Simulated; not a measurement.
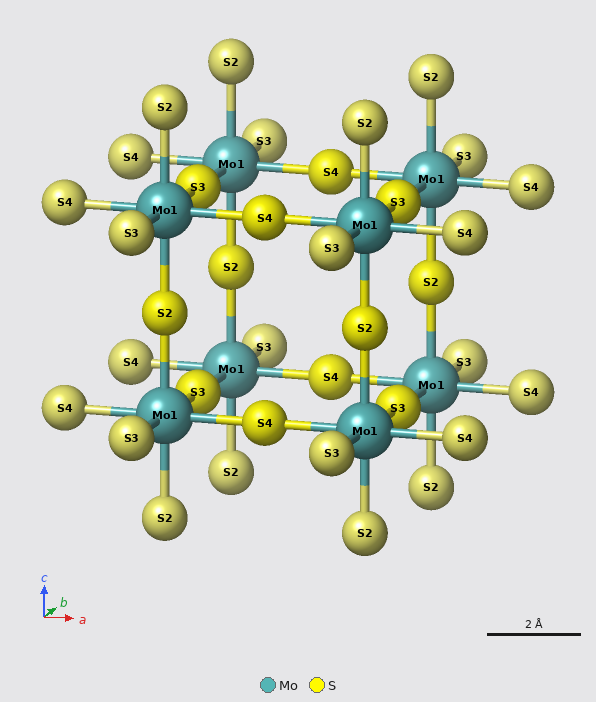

Fig. 1: The input geometry of run A (ball-and-stick view of the cell of the calculation, seen slightly off an axis; neighbours outside the cell are drawn fainter; atoms are numbered from 1 in the order of the input).

**From MoS3 to MoSe3**

System: MoS3 (Pm-3m, 4 atoms in the cell).
Method of run A: DFT PBE+U, scalar-relativistic, plane waves, PAW, Ueff = 4.38 eV on Mo d, spin-polarised.
System of run B: MoSe3 (Pm-3m, 4 atoms in the cell).

On run A: The structure was made by swapping elements on the sites of another compound; it need not be a known phase. On run B: The structure was made by swapping elements on the sites of another compound; it need not be a known phase. It belongs to a series of runs on one base structure; here: O -> Se, W -> Mo on all its sites. Text and figures count atoms from 1; the logs count them from 0 in places.

**Input, run A**
```yaml
crystal:
  lattice:
    - [4.5369534554, 0.0, 0.0]
    - [0.0, 4.5369534554, 0.0]
    - [0.0, 0.0, 4.5369534554]
  atoms:
    - { symbol: Mo, position: [0.0, 0.0, 0.0], spin: 1.0 }
    - { symbol: S, position: [0.0, 0.0, 0.5] }
    - { symbol: S, position: [0.0, 0.5, 0.0] }
    - { symbol: S, position: [0.5, 0.0, 0.0] }
basis:
  ecutwfc: 420
kpoints:
  mp_grid: { grid: [4, 4, 4] }
hamiltonian:
  xc: pbe
  hubbard: { sites: [{ species: Mo, l: d, u_eff: 4.38 }] }
scf:
  occupations: { method: gaussian, width: 0.1 }
  lower_state_search: "off"
output:
  forces: true
  stress: true
  eigenvalues: true
  populations: true
magnetization:
  spin_polarized: true
```

Command:
```bash
dft run input.yaml --threads 1 --pin off --max-ram 2560MiB --backend cpu --events-out ev --progress --plain --runs-dir out
```

Hardware: 1 thread of Intel Xeon (Emerald Rapids), 32 GiB of memory available, shared host.

**Output, shortened to warnings, some set-up lines, iterations and results (run A)**
```
WARN: the starting moments were not kept: the SCF closed with an absolute magnetisation of 6.9e-6 μB, where they sum to 1 μB in size (1 site). That is at most 0.1 of that sum. Measured as dr2_m measures the in/out step, that magnetisation stands 4.7e-12 eV from none, at or under the dr2_threshold of 1.0e-7 eV: it is no larger than a step whose dr2_m would equal this threshold. The system may hold …
Basis set: ecut = 420 eV, 1839 PW (Γ), exchange–correlation on 64×64×64 points (8 copies of the dense FFT grid, shifted against one another)
Symmetry: 48 space group operations
k-points: 10 of 64
Initial density: superposition of atomic densities (chi_scale 0.1, normalization cell)
[...]
SCF iter   1: F=—  HF=-7658.853563 eV  |F-HF|=—  |Δ(HF+E_count)|=         —  Δρ=5.72e-2 (↑5.72e-2 ↓3.74e-2)  dr2=1.30e1  dr2_m=2.54e-1  M=0.078 μB ∫|m|=0.688 μB  β_m=0.30  …
SCF iter   2: F=—  HF=-7656.781002 eV  |F-HF|=—  |Δ(HF+E_count)|=    2.07e0  Δρ=2.96e-2 (↑2.96e-2 ↓1.94e-2)  dr2=2.53e0  dr2_m=1.23e-1  M=0.000 μB ∫|m|=0.732 μB  β_m=0.30  …
SCF iter   3: F=—  HF=-7656.393831 eV  |F-HF|=—  |Δ(HF+E_count)|=   3.87e-1  Δρ=1.40e-2 (↑8.19e-3 ↓1.40e-2)  dr2=3.30e-1  dr2_m=5.30e-2  M=0.001 μB ∫|m|=0.762 μB  β_m=0.30  …
SCF iter   4: F=—  HF=-7656.613098 eV  |F-HF|=—  |Δ(HF+E_count)|=   2.19e-1  Δρ=1.86e-2 (↑1.86e-2 ↓9.51e-3)  dr2=1.14e0  dr2_m=4.00e-2  M=-0.000 μB ∫|m|=0.641 μB  β_m=0.30  …
SCF iter   5: F=—  HF=-7656.433595 eV  |F-HF|=—  |Δ(HF+E_count)|=   1.80e-1  Δρ=6.29e-3 (↑3.62e-3 ↓6.29e-3)  dr2=3.96e-2  dr2_m=1.81e-2  M=0.000 μB ∫|m|=0.639 μB  β_m=0.30  …
[... 8 lines ...]
SCF iter  14: F=—  HF=-7656.505681 eV  |F-HF|=—  |Δ(HF+E_count)|=   7.71e-5  Δρ=6.14e-5 (↑6.14e-5 ↓2.10e-5)  dr2=9.00e-6  dr2_m=9.17e-7  M=0.000 μB ∫|m|=0.011 μB  β_m=0.95  …
SCF iter  15: F=—  HF=-7656.505689 eV  |F-HF|=—  |Δ(HF+E_count)|=   7.84e-6  Δρ=1.09e-5 (↑1.09e-5 ↓5.90e-6)  dr2=4.70e-7  dr2_m=2.40e-8  M=0.000 μB ∫|m|=0.002 μB  β_m=0.98  …
SCF iter  16: F=-7656.505689 eV  HF=-7656.505689 eV  |F-HF|=3.31e-9  |Δ(HF+E_count)|=   1.97e-7  Δρ=9.93e-7 (↑8.37e-7 ↓9.93e-7)  dr2=4.54e-9  dr2_m=2.83e-10  M=0.000 μB …
SCF iter  17: F=-7656.505689 eV  HF=-7656.505689 eV  |F-HF|=2.51e-10  |Δ(HF+E_count)|=   4.32e-9  Δρ=2.64e-7 (↑2.28e-7 ↓2.64e-7)  dr2=2.42e-10  dr2_m=1.81e-11  M=-0.000 μB …
SCF 1 converged in 17 iterations: F = -7656.505689 eV  dr2 = 2.42e-10
SCF converged after 17 iterations
Magnetization: -0.0000 μB (16.0000 up, 16.0000 down)
Absolute magnetization: 0.0000 μB (∫|ρ↑−ρ↓|, with the PAW one-centre terms)
Spin contamination: 0.0000 ħ² per cell (⟨S²⟩ above its minimum at these occupations)
Per-site moments (μB) at R_I (Å): [(-6.23061261583461e-7, 0.93574665017625), (2.6239495764662646e-8, 0.93574665017625), (2.6239495845014487e-8, 0.93574665017625), (2.6239495798342787e-8, 0.93574665017625)]
Free energy (F): -7656.505689 eV
Harris-Foulkes:  -7656.505689 eV  (|F-HF|=2.51e-10)
Internal energy: -7656.505689 eV  (E = F + TS)
E sigma→0 (E₀):  -7656.505689 eV
Fermi energy:    6.162339 eV
--- Per-component energies (eV) ---
  E_band       = -281.468672
  E_kinetic    = 766.280915
  E_local      = -2441.684471  (includes V_loc(G=0)·N_el)
  E_nonlocal   = 226.964445
  E_hartree    = 908.545878
  E_xc         = -475.129692
  E_vxc        = -491.614073  (∫ρ·V_xc dr)
  E_hubbard    = 5.446149  (on-site DFT+U / exact-exchange correction)
  E_vhub       = -0.415318  (the Hubbard potential's part of the band-sum identity)
  E_paw        = -5001.739155  (= ΣΔE_a)
  E_vpaw       = -158.092446  (= ΣTr[D̂ρ^β])
  E_aug_tail   = 0.000051  (compensation charges beyond the density's cutoff)
  E_ewald      = -1645.189809
  E_smearing   = -0.000000  (= −TS)
  E_closure    = 0.000000  (closes the sum)
  Σ components = -7656.505689   (vs F -7656.505689, Δ=0.00e0)
--- Forces (eV/Å), atoms counted from 1 ---
  atom   1  Mo    -0.00000000     0.00000000    -0.00000000
  atom   2  S      0.00000000    -0.00000000     0.00000000
  atom   3  S      0.00000000     0.00000000     0.00000000
  atom   4  S     -0.00000000    -0.00000000    -0.00000000
  max |Σ_I F_I| component: 5.75e-31 eV/Å
--- Stress (GPa, compression-positive) ---
        9.958707       0.000000       0.000000
        0.000000       9.958707       0.000000
       -0.000000       0.000000       9.958707
  P = ⅓ Tr σ = 9.9587 GPa (99.587 kbar)
Occupation matrices written to [file]
--- Löwdin populations: 4 sites ---
  site symbol       q [e]    m [muB]
     0     Mo     13.6699    -0.0000
     1      S      6.0469     0.0000
     2      S      6.0469     0.0000
     3      S      6.0469     0.0000
  spilling = 0.005914 (of n_electrons = 32.000000)
```

The input of run B differs as follows (lines with − go, lines with + come):
```diff
-    - [4.5369534554, 0.0, 0.0]
-    - [0.0, 4.5369534554, 0.0]
-    - [0.0, 0.0, 4.5369534554]
+    - [4.8218001669, 0.0, 0.0]
+    - [0.0, 4.8218001669, 0.0]
+    - [0.0, 0.0, 4.8218001669]
-    - { symbol: S, position: [0.0, 0.0, 0.5] }
-    - { symbol: S, position: [0.0, 0.5, 0.0] }
-    - { symbol: S, position: [0.5, 0.0, 0.0] }
+    - { symbol: Se, position: [0.0, 0.0, 0.5] }
+    - { symbol: Se, position: [0.0, 0.5, 0.0] }
+    - { symbol: Se, position: [0.5, 0.0, 0.0] }
```

What does this change do to the results?

The total energies belong to different systems, so their difference says nothing on which is more stable or more accurate. The pressure goes from 9.96 to 6.13 GPa. The volume per atom goes from 23.35 to 28.03 Å³. The SCF takes 26 iterations against 17. The plane waves at Γ go from 1839 to 2109. On the same kind of shared host run B took about 2.3 times as long.

**Output, shortened to warnings, some set-up lines, iterations and results (run B)**
```
WARN: the starting moments were not kept: the SCF closed with an absolute magnetisation of 1.2e-4 μB, where they sum to 1 μB in size (1 site). That is at most 0.1 of that sum. Measured as dr2_m measures the in/out step, that magnetisation stands 1.8e-9 eV from none, at or under the dr2_threshold of 1.0e-7 eV: it is no larger than a step whose dr2_m would equal this threshold. The system may hold …
Basis set: ecut = 420 eV, 2109 PW (Γ), exchange–correlation on 72×72×72 points (8 copies of the dense FFT grid, shifted against one another)
Symmetry: 48 space group operations
k-points: 10 of 64
Initial density: superposition of atomic densities (chi_scale 0.1, normalization cell)
[...]
SCF iter   1: F=—  HF=-21358.729028 eV  |F-HF|=—  |Δ(HF+E_count)|=         —  Δρ=4.77e-2 (↑4.77e-2 ↓2.93e-2)  dr2=1.07e1  dr2_m=2.43e-1  M=0.000 μB ∫|m|=0.822 μB  β_m=0.30  …
SCF iter   2: F=—  HF=-21356.971652 eV  |F-HF|=—  |Δ(HF+E_count)|=    1.76e0  Δρ=1.61e-2 (↑1.61e-2 ↓1.31e-2)  dr2=6.00e-1  dr2_m=7.97e-2  M=0.080 μB ∫|m|=0.970 μB  β_m=0.30  …
SCF iter   3: F=—  HF=-21356.966541 eV  |F-HF|=—  |Δ(HF+E_count)|=   5.11e-3  Δρ=1.03e-2 (↑7.06e-3 ↓1.03e-2)  dr2=4.56e-1  dr2_m=2.12e-2  M=0.241 μB ∫|m|=1.043 μB  β_m=1.00  …
SCF iter   4: F=—  HF=-21357.620540 eV  |F-HF|=—  |Δ(HF+E_count)|=   6.54e-1  Δρ=2.56e-2 (↑2.56e-2 ↓1.77e-2)  dr2=4.47e0  dr2_m=2.24e-2  M=-0.000 μB ∫|m|=0.863 μB  β_m=0.30  …
SCF iter   5: F=—  HF=-21356.931169 eV  |F-HF|=—  |Δ(HF+E_count)|=   6.89e-1  Δρ=2.74e-3 (↑2.46e-3 ↓2.74e-3)  dr2=2.77e-2  dr2_m=2.40e-3  M=0.040 μB ∫|m|=1.019 μB  β_m=1.00  …
[... 17 lines ...]
SCF iter  23: F=—  HF=-21357.017126 eV  |F-HF|=—  |Δ(HF+E_count)|=   1.91e-6  Δρ=5.68e-6 (↑5.68e-6 ↓2.51e-6)  dr2=1.25e-7  dr2_m=5.56e-9  M=-0.000 μB ∫|m|=0.006 μB  β_m=0.96  …
SCF iter  24: F=-21357.017126 eV  HF=-21357.017126 eV  |F-HF|=2.87e-8  |Δ(HF+E_count)|=   2.62e-7  Δρ=2.58e-6 (↑2.58e-6 ↓2.57e-6)  dr2=3.77e-8  dr2_m=1.25e-9  M=-0.000 μB …
SCF iter  25: F=-21357.017126 eV  HF=-21357.017126 eV  |F-HF|=1.04e-9  |Δ(HF+E_count)|=   1.93e-9  Δρ=6.64e-7 (↑5.10e-7 ↓6.64e-7)  dr2=1.80e-9  dr2_m=1.41e-10  M=-0.000 μB …
SCF iter  26: F=-21357.017126 eV  HF=-21357.017126 eV  |F-HF|=2.15e-10  |Δ(HF+E_count)|=   1.48e-9  Δρ=2.40e-7 (↑1.93e-7 ↓2.40e-7)  dr2=3.05e-10  dr2_m=8.43e-12  M=-0.000 μB …
SCF 1 converged in 26 iterations: F = -21357.017126 eV  dr2 = 3.05e-10
SCF converged after 26 iterations
Magnetization: -0.0000 μB (31.0000 up, 31.0000 down)
Absolute magnetization: 0.0001 μB (∫|ρ↑−ρ↓|, with the PAW one-centre terms)
Spin contamination: 0.0000 ħ² per cell (⟨S²⟩ above its minimum at these occupations)
Per-site moments (μB) at R_I (Å): [(-5.068230531370838e-5, 0.994496284423125), (1.1899932889002773e-5, 0.994496284423125), (1.1899932888596278e-5, 0.994496284423125), (1.1899932889111113e-5, 0.994496284423125)]
Free energy (F): -21357.017126 eV
Harris-Foulkes:  -21357.017126 eV  (|F-HF|=2.15e-10)
Internal energy: -21357.015230 eV  (E = F + TS)
E sigma→0 (E₀):  -21357.016178 eV
Entropy (-TS):   -0.001896 eV (-0.474 meV/atom)
Fermi energy:    7.178907 eV
--- Per-component energies (eV) ---
  E_band       = -1457.740345
  E_kinetic    = 799.620054
  E_local      = -10345.380545  (includes V_loc(G=0)·N_el)
  E_nonlocal   = -1645.050112
  E_hartree    = 4871.535576
  E_xc         = -495.849251
  E_vxc        = -523.093091  (∫ρ·V_xc dr)
  E_hubbard    = 5.402000  (on-site DFT+U / exact-exchange correction)
  E_vhub       = -0.796979  (the Hubbard potential's part of the band-sum identity)
  E_paw        = -8934.659642  (= ΣΔE_a)
  E_vpaw       = 513.890424  (= ΣTr[D̂ρ^β])
  E_aug_tail   = -0.001728  (compensation charges beyond the density's cutoff)
  E_ewald      = -5612.631582
  E_smearing   = -0.001896  (= −TS)
  E_closure    = 0.000000  (closes the sum)
  Σ components = -21357.017126   (vs F -21357.017126, Δ=0.00e0)
--- Forces (eV/Å), atoms counted from 1 ---
  atom   1  Mo    -0.00000000     0.00000000     0.00000000
  atom   2  Se    -0.00000000     0.00000000    -0.00000000
  atom   3  Se    -0.00000000    -0.00000000     0.00000000
  atom   4  Se    -0.00000000     0.00000000    -0.00000000
  max |Σ_I F_I| component: 1.77e-29 eV/Å
--- Stress (GPa, compression-positive) ---
        6.125116       0.000000       0.000000
       -0.000000       6.125116       0.000000
        0.000000       0.000000       6.125116
  P = ⅓ Tr σ = 6.1251 GPa (61.251 kbar)
Occupation matrices written to [file]
--- Löwdin populations: 4 sites ---
  site symbol       q [e]    m [muB]
     0     Mo     13.7548    -0.0001
     1     Se     16.0286     0.0000
     2     Se     16.0286     0.0000
     3     Se     16.0286     0.0000
  spilling = 0.002569 (of n_electrons = 62.000000)
```

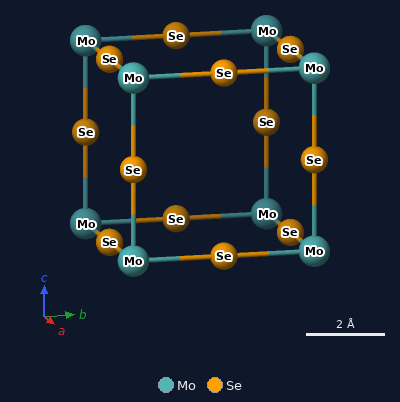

Fig. 2: The input structure of run B (ball-and-stick view of the cell of the calculation, seen slightly off an axis).

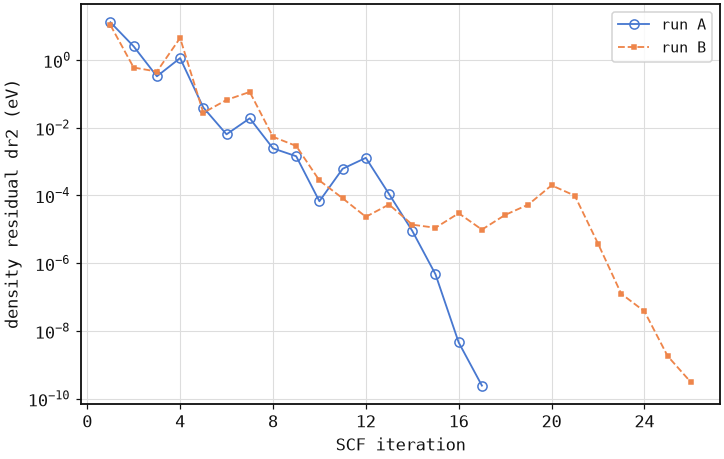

Fig. 3: Convergence of the two runs: density residual dr2 against the SCF iteration. Run A takes 17 iterations in all, and run B takes 26.

**The two runs side by side**

| quantity | run A | run B |
| --- | --- | --- |
| outcome | converged | converged |
| free energy per atom (eV) | −1914.1264 | −5339.2543 |
| energy per atom, smearing taken to zero (eV) | −1914.1264 | −5339.2540 |
| gap on the mesh (eV) | 0.00 | 0.00 |
| net moment of the cell (μB) | 0.00 | 0.00 |
| absolute moment of the cell (μB) | 0.00 | 0.00 |
| pressure (GPa) | 9.96 | 6.13 |
| volume per atom (Å³) | 23.35 | 28.03 |
| largest force (eV/Å) | 0.000 | 0.000 |
| SCF iterations | 17 | 26 |
| irreducible k-points | 10 | 10 |
| plane waves at Γ | 1839 | 2109 |
| wall time (shared host) | 3.2 s | 7.3 s |

For both runs: The electronic state found may not be the lowest one. Warnings: starting moments were lost or changed. For run A: The cell is under a pressure of 10.0 GPa at this level, so it is not at its volume of zero pressure. For run B: The cell is under a pressure of 6.1 GPa at this level, so it is not at its volume of zero pressure.
